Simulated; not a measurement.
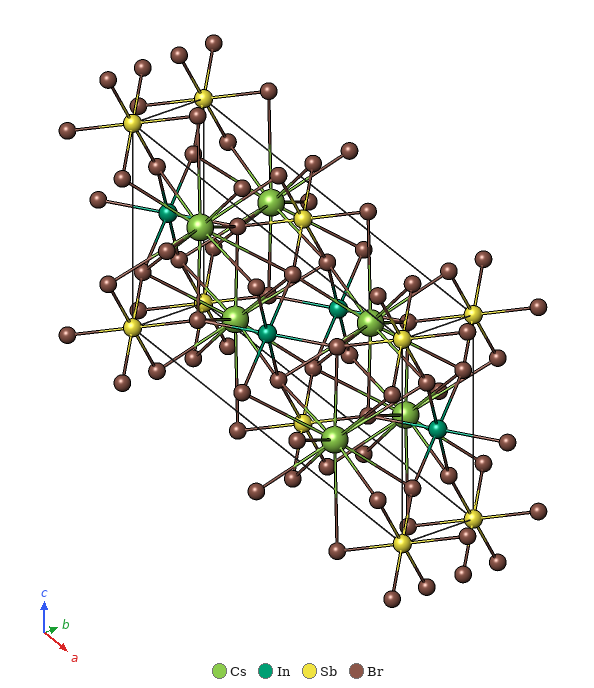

Ball-and-stick drawing of the structure, looking slightly off an axis. Lines trace the edges of the conventional unit cell. Some atoms of the next cells are drawn as well.

Cell dimensions are a = 14.06 Å, b = 8.08 Å, c = 8.20 Å, α = 90.00°, β = 125.40°, γ = 90.00°.

The composition is Cs₂InSbBr₆.

**What kind of lattice is this?**

Base-centred monoclinic.

**What space-group symmetry does the structure have?**

C2/m (No. 12), with Cs on 4i, In on 2d, Sb on 2a, Br on 4i and Br on 8j.

**Describe the bonded network.**

The bonds build a three-dimensional framework.

Origin of the cell: a structure listed in the Materials Project. The picture shows the end point of a geometry optimisation with the program, DFT PBEsol, scalar-relativistic, plane waves, PAW.

Timing: the PBEsol cell relaxation behind this (10 atoms in its input) needed 9.3 min on 2 threads of Arm Neoverse V1, with a peak memory of 1.4 GiB. The host was shared with other jobs. The program was a development build.
